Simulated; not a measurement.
WS2: geometry relaxation

WS2 (R3m, 3 atoms in the cell), computed with DFT PBEsol, scalar-relativistic, plane waves, PAW, no spin polarisation.

The structure derives from an entry of the Crystallography Open Database. It belongs to a series of runs on one base structure; here: relaxed again at 18 GPa on a finer mesh.

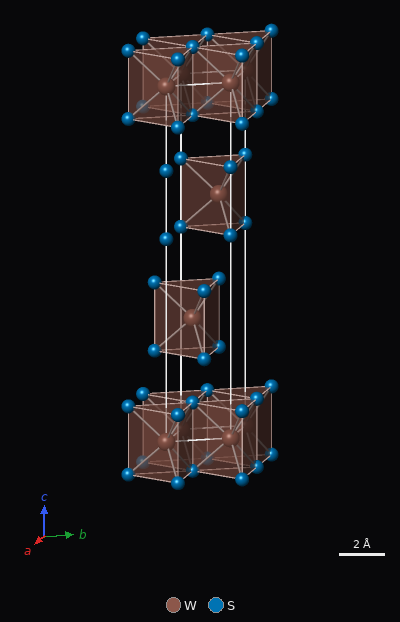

**Figure 1.** The input geometry (polyhedral view of the cell 3 times as large as that of the calculation, set on its symmetry axes, seen slightly off an axis; polyhedra are completed across the faces of the cell).

Results in brief:

| quantity | value |
| --- | --- |
| outcome | converged |
| space group (tolerance 0.01 Å) | R3m (160) |
| electrons treated | 26 |
| free energy | −12028.6815 eV |
| Fermi energy | 15.922 eV |
| gap on the k-point mesh | 0.21 eV |
| pressure | 17.99 GPa |
| final volume | 43.89 Å³ |
| largest force (length of the vector) at the end | under 0.001 eV/Å |
| final cell | a = 5.740 Å, b = 5.740 Å, c = 5.740 Å, α = 30.77°, β = 30.77°, γ = 30.77° |
| hardware | 1 thread of Intel Xeon (Granite Rapids), 192 GiB of memory available, shared host |
| wall time | 17 s |
| peak memory | 0.5 GiB |

Spin–orbit coupling is left out, which matters for W. The cell was relaxed to the target pressure of the input; what is minimised is then the enthalpy E + pV.

The input:
```yaml
crystal:
  lattice:
    - [1.5228090589, 0.87919422, 5.4637976271]
    - [-1.5228090589, 0.87919422, 5.4637976271]
    - [0.0, -1.7583884401, 5.4637976271]
  atoms:
    - { symbol: W, position: [-0.0005313493, -0.0005313493, -0.0005313493] }
    - { symbol: S, position: [0.761858854, 0.761858854, 0.761858854] }
    - { symbol: S, position: [0.5699724954, 0.5699724954, 0.5699724954] }
basis:
  ecutwfc: 420
kpoints:
  mp_grid: { grid: [12, 12, 12] }
hamiltonian:
  xc: pbesol
scf:
  occupations: { method: gaussian, width: 0.01 }
output:
  forces: true
  stress: true
  eigenvalues: true
  write_density: true
  write_potential: true
  elf: true
  volumetric_format: npy
relax:
  adjacent_minimum: "off"
  f_tol: 0.001
  max_steps: 60
  cell: { stress_tol: 0.02, p_target: 18.0 }
```

Launched with:
```bash
dft run input.yaml --threads 1 --pin off --max-ram 3072MiB --backend cpu --events-out ev --progress --plain --runs-dir out
```

What the program printed:
```
basis.fft_grid_basis auto: the FFT boxes are laid along the combinations [[1, -1, 0], [0, 1, 0], [0, -1, 1]] of the cell's own vectors, 3.046, 5.740 and 3.046 Å long. The dense box has 24×40×24 points. Along the cell's own vectors, as sized, it would have 40×40×40, 2.78 times as many. Of the 6 symmetry operations that the crystal satisfies within crystal.symmetry.tolerance (time reversal apart; of a slab, those that keep its plane) the dense box along the cell's own vectors carries 6, and the one as laid loses 4 of those. basis.fft_grid_basis: typed keeps the cell's own vectors: state it where this run's energies or levels are differenced outside the engine with another run's, or held beside a run that keeps those vectors. Those combinations have planes normal to reciprocal vector 3, as the cell's own vectors have. Each planar average written beside output.write_density, output.write_potential has a row for each plane of the box: 24. The volumetric files lie along those combinations, not along the cell's own vectors: a cube or XSF file states them, and fields.json those of NumPy files.
Engine: dft, x86_64-unknown-linux-gnu
Pseudopotentials: kind: paw
Pseudopotential: W, paw, valence charge 14, recommended cutoff 420 eV (normal), W.paw
Pseudopotential: S, paw, valence charge 6, recommended cutoff 420 eV (normal), S.paw
Functional definition: PBEsol
  exchange = pbesol_x
  correlation = pbesol_c
Crystal: 3 atoms, lattice volume = 43.891 Å³
Basis set: ecut = 420 eV, 841 PW (Γ), FFT grids on a1−a2, a2, −a2+a3, exchange–correlation on 48×80×48 points (8 copies of the dense FFT grid, shifted against one another)
Bands: 17, of which v1, the nominal top of the filled ones, is band 13 counted from 1 (12 counted from 0)
Symmetry: 6 space group operations
Space group: R3m (ITA 160), of the structure as read, at distance tolerance 3.5e-5 Å
k-points: 189 of 1728 (time reversal used)
Non-local potential: W, projectors of the file, l = 0: 3, l = 1: 2, l = 2: 2, l = 3: 1
Non-local potential: S, projectors of the file, l = 0: 2, l = 1: 2, l = 2: 2
PAW form: soft (Blöchl's): semilocal exchange-correlation on the pseudo side does not see the compensation charge
PAW frozen core: W, regenerated for the run's functional, and the local potential with it (the file was generated under x = pbe(κ = 0.804, μ = 0.2195149727645171), c = pbe(β = 0.06672455060314922))
PAW frozen core: S, regenerated for the run's functional, and the local potential with it (the file was generated under x = pbe(κ = 0.804, μ = 0.2195149727645171), c = pbe(β = 0.06672455060314922))
PAW one-centre angular grid: W, 590 points (default); XC on 64 Gauss nodes
PAW one-centre angular grid: S, 110 points (default); XC on 64 Gauss nodes
Initial density: superposition of atomic densities (neutral atoms: chi_scale 0, normalization atom), corrected by the library's trained network
Initial wavefunctions: pseudopotential atomic-orbital guess
Functional: x = pbesol(κ = 0.804, μ = 0.12345679012345678), c = pbesol(β = 0.046)
SCF iter   1: F=—  HF=-12028.684878 eV  |F-HF|=—  |Δ(HF+E_count)|=         —  Δρ=7.83e-3  dr2=2.34e-2  ethr=1.77e-3  ⟨swp⟩=6.0  Hψ=18984  notcnv=0
preconditioner: auto → none  [insulator: Δε(μ)=0.226 eV  Ē_g=9.422 eV  σ=0.010 eV  W_gap=1.00  n_scr=10 (ndim 8)  ℏωp=23.8 eV  f_vac=0.000  D(μ)=0.00/eV (n_scr^D=0)  ε∞_Penn≈7.4]
SCF iter   2: F=—  HF=-12028.681384 eV  |F-HF|=—  |Δ(HF+E_count)|=   3.49e-3  Δρ=3.70e-3  dr2=6.93e-3  ethr=9.02e-5  ⟨swp⟩=2.2  Hψ=6419  notcnv=0
SCF iter   3: F=—  HF=-12028.681420 eV  |F-HF|=—  |Δ(HF+E_count)|=   3.59e-5  Δρ=1.54e-3  dr2=5.78e-4  ethr=2.66e-5  ⟨swp⟩=2.4  Hψ=4729  notcnv=0
SCF iter   4: F=—  HF=-12028.681538 eV  |F-HF|=—  |Δ(HF+E_count)|=   1.18e-4  Δρ=2.21e-4  dr2=6.28e-6  ethr=2.22e-6  ⟨swp⟩=2.0  Hψ=5277  notcnv=0
SCF iter   5: F=—  HF=-12028.681524 eV  |F-HF|=—  |Δ(HF+E_count)|=   1.38e-5  Δρ=2.22e-5  dr2=1.35e-7  ethr=2.42e-8  ⟨swp⟩=2.9  Hψ=6048  notcnv=0
SCF iter   6: F=-12028.681524 eV  HF=-12028.681524 eV  |F-HF|=3.24e-9  |Δ(HF+E_count)|=   1.44e-8  Δρ=5.53e-6  dr2=9.94e-9  ethr=3.85e-10  ⟨swp⟩=9.0  Hψ=20494  notcnv=0
SCF 1 converged in 6 iterations: F = -12028.681524 eV  dr2 = 9.94e-9
  greatest PAW one-centre occupation: 1.000 electrons in one spin orbital (limit 2), on the W atom at site 0 (counted from 0), in its partial waves of l = 0
relax step   1: F+E_penalty+E_count = -12028.68152407 eV  Δ(F+E_penalty+E_count) = +0.000e0 eV  max|allowed force component| = 2.512e-4 eV/Å  Δτ_max = 0.0000 Å  P = +17.994 GPa  Ω = 43.891 Å³  (6 SCF iters, dr2 threshold 1.00e-7 eV, accepted)
Initial density: handed on by an earlier stage of this run
Initial wavefunctions: pseudopotential atomic-orbital guess (no wavefunctions were taken with the density)
iter 1 solved again at ethr=1.82e-7 eV; its pass at ethr=3.10e-3 eV (dr2=4.73e-5 eV) is discarded
SCF iter   1: F=—  HF=-12028.681543 eV  |F-HF|=—  |Δ(HF+E_count)|=         —  Δρ=5.59e-6  dr2=9.96e-9  ethr=1.82e-7  ⟨swp⟩=3.0  Hψ=27051  notcnv=0
eigensolver tolerance schedule: the retry pair's looser diagonalisation over-reported the residual by 4744.67 of it (diagonalisation noise at 0.39 of the residual, at the tolerance the schedule requests for it); recorded, not acted on — ethr = c·dr2/N_el stays at c = 1.0e-1
preconditioner: auto → none  [insulator: Δε(μ)=0.213 eV  Ē_g=9.455 eV  σ=0.010 eV  W_gap=1.00  n_scr=10 (ndim 8)  ℏωp=23.8 eV  f_vac=0.000  D(μ)=0.00/eV (n_scr^D=0)  ε∞_Penn≈7.3]
SCF iter   2: F=—  HF=-12028.681524 eV  |F-HF|=—  |Δ(HF+E_count)|=   1.93e-5  Δρ=2.60e-6  dr2=9.79e-10  ethr=3.83e-11  ⟨swp⟩=3.3  Hψ=7050  notcnv=0
SCF iter   3: F=—  HF=-12028.681524 eV  |F-HF|=—  |Δ(HF+E_count)|=  6.06e-10  Δρ=1.06e-6  dr2=1.76e-10  ethr=3.77e-12  ⟨swp⟩=2.4  Hψ=4931  notcnv=0
iter 4 did not close the SCF: its close was put off for the readings that it lacked (scf_convergence_deferred on its scf_iter line)
SCF iter   4: F=-12028.681524 eV  HF=-12028.681524 eV  |F-HF|=0.00e0  |Δ(HF+E_count)|=  1.53e-10  Δρ=1.03e-7  dr2=3.90e-12  ethr=1.00e-12  ⟨swp⟩=2.6  Hψ=4910  notcnv=0
iter 5 did not close the SCF: its close was put off for the readings that it lacked (scf_convergence_deferred on its scf_iter line)
SCF iter   5: F=-12028.681524 eV  HF=-12028.681524 eV  |F-HF|=0.00e0  |Δ(HF+E_count)|=  1.82e-12  Δρ=3.92e-8  dr2=1.58e-12  ethr=1.00e-12  ⟨swp⟩=1.0  Hψ=3213  notcnv=0
iter 6 did not close the SCF: its close was put off for the readings that it lacked (scf_convergence_deferred on its scf_iter line)
SCF iter   6: F=-12028.681524 eV  HF=-12028.681524 eV  |F-HF|=7.28e-12  |Δ(HF+E_count)|=  3.64e-12  Δρ=8.75e-9  dr2=2.74e-14  ethr=1.00e-12  ⟨swp⟩=1.0  Hψ=3213  notcnv=0
iter 7 did not close the SCF: its close was put off for the readings that it lacked (scf_convergence_deferred on its scf_iter line)
SCF iter   7: F=-12028.681524 eV  HF=-12028.681524 eV  |F-HF|=7.28e-12  |Δ(HF+E_count)|=  1.09e-11  Δρ=3.04e-9  dr2=8.12e-15  ethr=1.00e-12  ⟨swp⟩=1.0  Hψ=3213  notcnv=0
SCF iter   8: F=-12028.681524 eV  HF=-12028.681524 eV  |F-HF|=1.82e-12  |Δ(HF+E_count)|=  3.64e-12  Δρ=6.06e-10  dr2=9.77e-17  ethr=1.00e-12  ⟨swp⟩=3.0  Hψ=9952  notcnv=0
SCF 2 converged in 8 iterations: F = -12028.681524 eV  dr2 = 9.77e-17
relax step   2: F+E_penalty+E_count = -12028.68152407 eV  Δ(F+E_penalty+E_count) = -4.035e-9 eV  max|allowed force component| = 2.811e-4 eV/Å  Δτ_max = 0.0000 Å  P = +17.994 GPa  Ω = 43.891 Å³  stress off target by 8.19e-3 GPa  SCF on the basis re-selected at this cell (its energy is not comparable with the rows above)  (8 SCF iters)
```

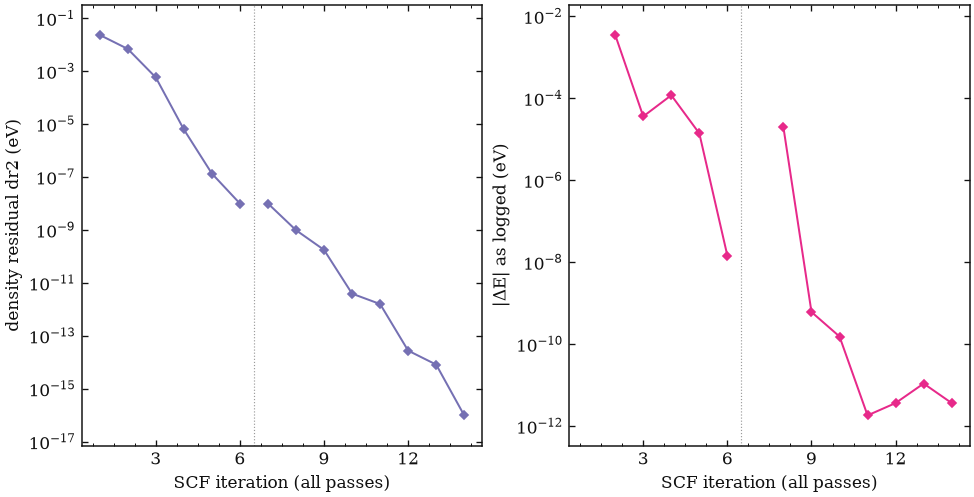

**Figure 2.** Convergence of the self-consistent field: density residual dr2 and size of the energy change against the SCF iteration. The dotted lines part the SCF passes of the relaxation: geometry steps, rejected trials and re-solves on a re-selected basis. The passes take 6 and 8 iterations.

```
basis re-selected at this cell: Δ(F+E_penalty+E_count) = -4.035e-9 eV, ΔP = +0.000 GPa vs the last step (what re-selecting the basis moved, of the pressure what is left beyond the Pulay correction that the steps carried, after the strain that the cell walked since its last selection, with what the two solves' SCF thresholds leave and, on support functions, any second-order correction that the steps lacked; it is no measure of the basis error at this ecutwfc). This SCF's stress stands 8.19e-3 GPa from its target on what of the cell is left free (relax.cell.stress_tol is 2.00e-2 GPa) and its largest allowed force component is 2.81e-4 eV/Å (relax.f_tol is 1.00e-3 eV/Å): within both
SCF converged after 8 iterations
Free energy (F): -12028.681524 eV
Harris-Foulkes:  -12028.681524 eV  (|F-HF|=1.82e-12)
Internal energy: -12028.681524 eV  (E = F + TS)
E sigma→0 (E₀):  -12028.681524 eV
Fermi energy:    15.922008 eV
--- Per-component energies (eV) ---
  E_band       = -101.066762
  E_kinetic    = 675.803878
  E_local      = -1282.225310  (includes V_loc(G=0)·N_el)
  E_nonlocal   = 60.998211
  E_hartree    = 501.090026
  E_xc         = -462.438276
  E_vxc        = -419.909423  (∫ρ·V_xc dr)
  E_paw        = -9604.999794  (= ΣΔE_a)
  E_vpaw       = -137.914107  (= ΣTr[D̂ρ^β])
  E_aug_tail   = -0.000064  (compensation charges beyond the density's cutoff)
  E_ewald      = -1917.255886
  E_core_change = 0.345691  (= ΣΔE_core)
  E_smearing   = -0.000000  (= −TS)
  E_closure    = 0.000000  (closes the sum)
  Σ components = -12028.681524   (vs F -12028.681524, Δ=0.00e0)
--- Forces (eV/Å), atoms counted from 1 ---
  atom   1  W      0.00000000    -0.00000000     0.00007367
  atom   2  S     -0.00000000    -0.00000000     0.00020733
  atom   3  S     -0.00000000     0.00000000    -0.00028109
  max |Σ_I F_I| component: 9.00e-8 eV/Å
--- Stress (GPa, compression-positive) ---
       17.994706       0.000000      -0.000000
        0.000000      17.994706       0.000000
       -0.000000       0.000000      17.991812
  P = ⅓ Tr σ = 17.9937 GPa (179.937 kbar)
--- Band table (eV; the first three rows and the last of 189) ---
  k-point 0: bands = ["-59.1361", "-23.5632", "-23.2320", "-23.2320", "-1.4946", "1.5733", "6.2081", "11.7021", "11.7021", "12.9507", "12.9507", "13.4293", "14.9800", "17.3910", "17.3910", "18.1383", "18.1383"]
  k-point 1: bands = ["-59.1339", "-23.5563", "-23.2695", "-23.2405", "-1.3543", "1.5943", "6.3859", "11.3624", "11.8446", "12.5550", "12.7182", "13.4603", "14.8329", "17.4183", "17.5834", "17.7739", "18.0773"]
  k-point 2: bands = ["-59.1280", "-23.5372", "-23.3707", "-23.2637", "-0.9502", "1.6585", "6.8638", "10.5660", "11.6820", "12.1493", "12.2839", "13.4913", "14.2271", "16.8782", "17.7009", "18.0191", "18.2149"]
  k-point 188: bands = ["-59.1361", "-23.5639", "-23.2320", "-23.2320", "-0.5251", "-0.1280", "8.7641", "10.2772", "11.6203", "11.6203", "13.1261", "13.1261", "15.8159", "17.4031", "17.4031", "17.9214", "17.9214"]
--- Relaxed structure (1 steps of the walk, 1 accepted, 1 SCFs on fresh bases) ---
  F+E_penalty+E_count = -12028.68152407 eV   max|allowed force component| = 2.811e-4 eV/Å   (the final SCF, on the basis selected at the relaxed cell)
  cell:  # Å, volume = 43.8911 Å³
    - [1.5228090588593117, 0.8791942200401578, 5.463797627102681]
    - [-1.5228090588593117, 0.8791942200401578, 5.463797627102681]
    - [0.0, -1.7583884401303165, 5.463797627094636]
  atoms:
    - { symbol: W, position: [-0.0005313493000000001, -0.0005313493000000001, -0.0005313493000000001] }
    - { symbol: S, position: [0.7618588540000002, 0.7618588540000002, 0.761858854] }
    - { symbol: S, position: [0.5699724954000001, 0.5699724954000001, 0.5699724954] }
```

Trajectory as extended XYZ (Å, eV, eV/Å), 2 frames, from step=1 to step=2:
```
3
Lattice="1.5228 0.8792 5.4638 -1.5228 0.8792 5.4638 0.0000 -1.7584 5.4638" Properties=species:S:1:pos:R:3:forces:R:3 step=1 energy=-12028.68152 pressure_GPa=17.99
W     0.0000    0.0000   -0.0087    0.0000   0.0000   0.0000
S     0.0000    0.0000   12.4879    0.0000   0.0000   0.0002
S     0.0000    0.0000    9.3426    0.0000   0.0000  -0.0003
3
Lattice="1.5228 0.8792 5.4638 -1.5228 0.8792 5.4638 0.0000 -1.7584 5.4638" Properties=species:S:1:pos:R:3:forces:R:3 step=2 energy=-12028.68152 pressure_GPa=17.99
W     0.0000    0.0000   -0.0087    0.0000   0.0000   0.0001
S     0.0000    0.0000   12.4879    0.0000   0.0000   0.0002
S     0.0000    0.0000    9.3426    0.0000   0.0000  -0.0003
```

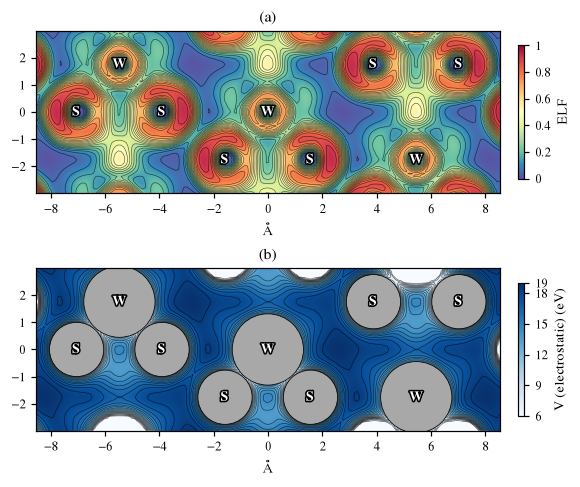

**Figure 3.** (a) electron localisation function; (b) electrostatic potential (local pseudopotential plus Hartree) felt by an electron on the (110) plane of the conventional cell. Grey discs, where drawn, cover atomic cores. The section cuts through W and S sites. W–S (2.36 Å): the ELF is about 0.45 at the midpoint. The ELF has a maximum of about 0.55 in the space between the atoms. The strong features right at W lie inside the PAW spheres (semicore, d or f shells) and say nothing about bonding. Outside the cores the potential energy rises away from the atoms and is highest about 2.0 Å from the nearest atoms; outside the discs it spans about 12 eV, and its zero is arbitrary. In a PAW calculation such maps are meaningful between the atoms, not at the nuclei.

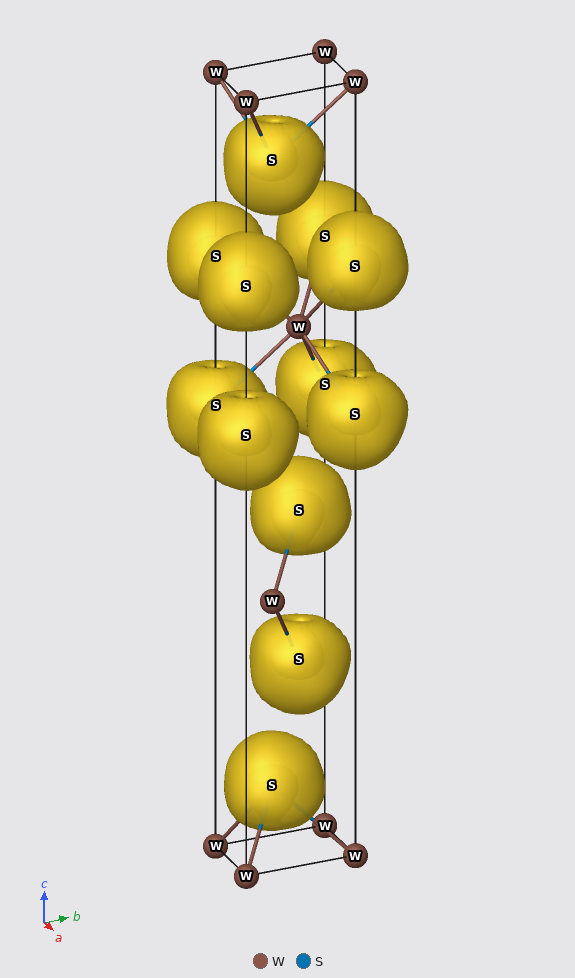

**Figure 4.** Isosurface of the ELF at 0.7 (yellow), seen slightly off an axis. Core shells and regions of very low density are left out. Sticks mark near contacts. The outline is the cell set on symmetry axes. Along the contacts the grid gives the following. W–S (2.36 Å): the ELF is about 0.45 at the midpoint.
